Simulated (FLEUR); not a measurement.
## A series of single points on TiGa

System: TiGa (P4/mmm, 2 atoms in the cell).
Method: Kohn-Sham DFT of a periodic cell, PBE, all-electron, no spin polarisation (FLEUR MaX-R8.1 (patched build s14)).

The 7 runs differ only in the geometry, by an even scaling of the cell at fixed fractional positions. The structure derives from a Materials Project entry.

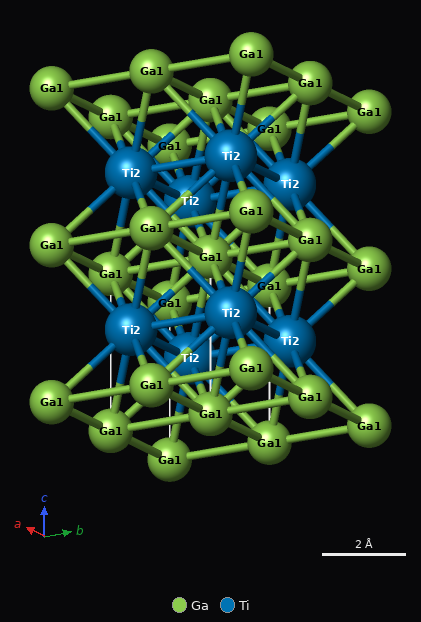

Figure 1. The structure of run 4 (ball-and-stick view of the cell of the calculation, repeated 2 × 2 × 2, seen at an oblique angle; atoms are numbered from 1 in the order of the input).

## Input of run 4
```
<?xml version="1.0" encoding="UTF-8" standalone="no"?>
<fleurInput fleurInputVersion="0.39">
   <comment>
      TiGa                                                                                                
   </comment>
   <calculationSetup>
      <cutoffs Kmax="3.8" Gmax="11.8" GmaxXC="11.8" numbands="0"/>
      <scfLoop itmax="60" minDistance="0.00001" maxIterBroyd="15" imix="Anderson" alpha="0.05" precondParam="0.0" spinf="2.0"/>
      <coreElectrons ctail="T" frcor="F" kcrel="0" coretail_lmax="0"/>
      <xcFunctional name="pbe" relativisticCorrections="F"/>
      <magnetism jspins="1"/>
      <soc l_soc="F" theta="0.0" phi="0.0" spav="F"/>
      <expertModes spex="0" secvar="F"/>
      <geometryOptimization l_f="T" forcealpha="1.0" forcemix="BFGS" epsdisp="0.0005" epsforce="0.0002"/>
      <ldaU l_linMix="F" mixParam="0.05" spinf="1.0"/>
   </calculationSetup>
   <cell>
      <bzIntegration valenceElectrons="33.0" mode="hist" fermiSmearingEnergy="0.00183747">
         <kPointListSelection listName="default-1"/>
         <!-- k-points included here -->
         <xi:include xmlns:xi="http://www.w3.org/2001/XInclude" href="kpts.xml"> </xi:include>
      </bzIntegration>
      <!-- symmetry operations included here -->
      <xi:include xmlns:xi="http://www.w3.org/2001/XInclude" href="sym.xml"> </xi:include>
      <bulkLattice scale="1.0">
         <bravaisMatrix>
            <row-1>    5.2836001493540898     0.0000000000000000     0.0000000000000000</row-1>
            <row-2>    0.0000000000000000     5.2836001493540898     0.0000000000000000</row-2>
            <row-3>    0.0000000000000000     0.0000000000000000     7.4698757590123668</row-3>
         </bravaisMatrix>
      </bulkLattice>
   </cell>
   <atomSpecies>
      <species name="Gallium (Ga)" element="Ga" atomicNumber="31">
         <mtSphere radius="2.37" gridPoints="811" logIncrement="0.015"/>
         <atomicCutoffs lmax="10" lnonsphr="8"/>
         <electronConfig flipSpins="F">
            <coreConfig>(1s1/2) (2s1/2) (2p1/2) (2p3/2)</coreConfig>
            <valenceConfig>(3s1/2) (3p1/2) (3p3/2) (4s1/2) (3d3/2) (3d5/2) (4p1/2) (4p3/2)</valenceConfig>
            <stateOccupation state="(4p1/2)" spinUp="0.166667" spinDown="0.166667"/>
            <stateOccupation state="(4p3/2)" spinUp="0.333333" spinDown="0.333333"/>
         </electronConfig>
         <energyParameters s="4" p="4" d="3" f="4"/>
         <lo type="SCLO" l="0" n="3" eDeriv="0"/>
         <lo type="SCLO" l="1" n="3" eDeriv="0"/>
         <lo type="SCLO" l="1" n="3" eDeriv="1"/>
         <lo type="HELO" l="2" n="4" eDeriv="0"/>
         <lo type="HELO" l="2" n="4" eDeriv="1"/>
         <lo type="SCLO" l="3" n="4" eDeriv="2"/>
      </species>
      <species name="Titanium (Ti)" element="Ti" atomicNumber="22">
         <mtSphere radius="2.37" gridPoints="811" logIncrement="0.015"/>
         <atomicCutoffs lmax="10" lnonsphr="8"/>
         <electronConfig flipSpins="F">
            <coreConfig>(1s1/2) (2s1/2) (2p1/2) (2p3/2)</coreConfig>
            <valenceConfig>(3s1/2) (3p1/2) (3p3/2) (4s1/2) (3d3/2) (3d5/2)</valenceConfig>
            <stateOccupation state="(3d3/2)" spinUp="0.400000" spinDown="0.400000"/>
            <stateOccupation state="(3d5/2)" spinUp="0.600000" spinDown="0.600000"/>
         </electronConfig>
         <energyParameters s="4" p="4" d="3" f="4"/>
         <lo type="SCLO" l="0" n="3" eDeriv="0"/>
         <lo type="SCLO" l="1" n="3" eDeriv="0"/>
         <lo type="SCLO" l="1" n="3" eDeriv="1"/>
         <lo type="SCLO" l="2" n="3" eDeriv="2"/>
         <lo type="SCLO" l="3" n="4" eDeriv="2"/>
      </species>
   </atomSpecies>
   <atomGroups>
      <atomGroup species="Gallium (Ga)">
         <relPos label="                   1">.0000000000 .0000000000 .0000000000</relPos>
         <force calculate="T" relaxXYZ="TTT"/>
      </atomGroup>
      <atomGroup species="Titanium (Ti)">
         <relPos label="                   2">1.000/2.000 1.000/2.000 1.000/2.000</relPos>
         <force calculate="T" relaxXYZ="TTT"/>
      </atomGroup>
   </atomGroups>
   <output dos="F" band="F" slice="F">
      <checks vchk="F" cdinf="F"/>
      <bandDOS minEnergy="-.5*Htr" maxEnergy="0.5*Htr" sigma="0.015" storeEVData="T"/>
      <vacuumDOS vacdos="F" integ="F" star="F" nstars="0" locx1="0.0" locy1="0.0" locx2="0.0" locy2="0.0" nstm="0" tworkf="0.0"/>
      <unfoldingBand unfoldBand="F" supercellX="1" supercellY="1" supercellZ="1"/>
      <plotting iplot="0" polar="F">
         <plot TwoD="T" vec1="  1.0  0.0  0.0" vec2="  0.0  1.0  0.0" vec3="  0.0  0.0  1.0" zero="  0.0  0.0  0.0" file="plot"/>
      </plotting>
      <chargeDensitySlicing numkpt="0" minEigenval="0.0" maxEigenval="0.0" nnne="0" pallst="F"/>
      <specialOutput eonly="F"/>
      <magneticCircularDichroism mcd="F" energyLo="-10.0" energyUp="0.0"/>
   </output>
  <!-- We include the file relax.xml here to enable relaxations (see documentation) -->
  <xi:include xmlns:xi="http://www.w3.org/2001/XInclude" href="relax.xml"> <xi:fallback/> </xi:include>
</fleurInput>
```

Command:
```bash
inpgen -f crystal.txt -profile fastHighL; fleur
```

Lattice vectors (Å) and fractional positions of run 4:
```
   2.795961    0.000000    0.000000
   0.000000    2.795961    0.000000
   0.000000    0.000000    3.952888
Ga  0.000000  0.000000  0.000000
Ti  0.500000  0.500000  0.500000
```

Run 2 has the same physical settings and fractional positions; its lattice vectors (Å) are:
```
   2.758173    0.000000    0.000000
   0.000000    2.758173    0.000000
   0.000000    0.000000    3.899464
```

## Results, with one run withheld

```csv
run,volume per atom (Å³),"free energy per atom, from the lowest run given (meV)"
1,14.524,39.89
2,14.833,?
3,15.142,8.88
4,15.451,1.93
5,15.760,0.00
6,16.069,2.31
7,16.378,8.72
```

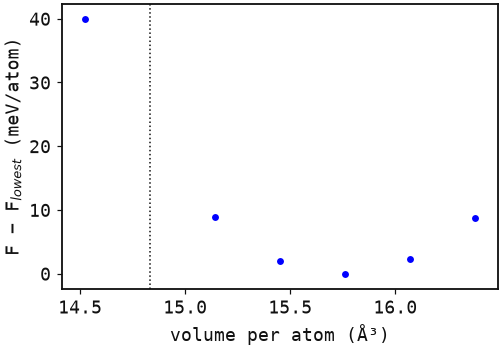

Figure 2. Free energy per atom of the runs given; the dotted line marks run 2.

Estimate the energy of run 2 from the others.

A cubic polynomial in V^(−2/3) (the Birch–Murnaghan form), fitted to the 6 runs given, misses them by at most 0.05 meV per atom. With x = V^(−2/3) − 0.16063 Å⁻², it reads F = 0.96087 + 1448.7 x + 5.1498e+05 x² + 9.9479e+05 x³ (meV per atom). At run 2 it gives 21.31 meV per atom, and the run itself gives 21.40. The fit has its minimum at 15.740 Å³ per atom, where V d²F/dV² gives 117 GPa. Cell shape and fractional positions are held, so this is the stiffness under even scaling; the relaxed bulk modulus wasn't computed.

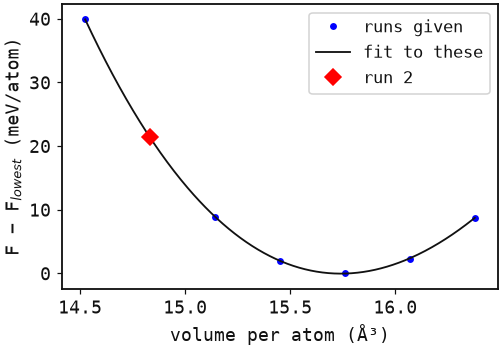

Figure 3. The fit and the withheld run.

## Output (run 2)
```
Welcome to FLEUR        (www.flapw.de)
      MaX-Release 8.1          (www.max-centre.eu)

 ========== k-point set info ==========
 Selected k-point list: default-1
 k-point list type: mesh
 9 x 9 x 7
 Number of k points: 60

 ------------Calculation Setup---------------------------
 Number of OMP-threads    :            1
 Number of basis functions:          281
 Approximate size of matrices (H+S) per k-point:         0.001 GB
 --------------------------------------------------------

 Iteration:     1   Distance:      10.04576874 me/bohr^3

 Iteration:     2   Distance:       8.93473606 me/bohr^3

 Iteration:     3   Distance:       5.05541200 me/bohr^3

 Iteration:     4   Distance:       2.40691742 me/bohr^3

 Iteration:     5   Distance:       2.12432156 me/bohr^3

 Iteration:     6   Distance:       0.62155340 me/bohr^3

 Iteration:     7   Distance:       0.59147050 me/bohr^3

 Iteration:     8   Distance:       0.20516512 me/bohr^3

 Iteration:     9   Distance:       0.08245067 me/bohr^3

 Iteration:    10   Distance:       0.01946820 me/bohr^3

 Iteration:    11   Distance:       0.00419685 me/bohr^3

 Iteration:    12   Distance:       0.00201770 me/bohr^3

 Iteration:    13   Distance:       0.00062710 me/bohr^3

 Iteration:    14   Distance:       0.00034557 me/bohr^3

 Iteration:    15   Distance:       0.00001409 me/bohr^3

 Iteration:    16   Distance:       0.00001199 me/bohr^3

 Iteration:    17   Distance:       0.00000583 me/bohr^3

 ********************************************************************
 Run finished successfully
 Stop message:
   all done
 ********************************************************************
```

Wall times with 2 atoms in the input: PBE equation of state (6 runs), 27 to 30 s each; PBE single point, 58 s. They ran on one thread of AMD EPYC 7B13 (Zen 3). This isn't a like-for-like benchmark. The hosts were shared, so the times are rough.
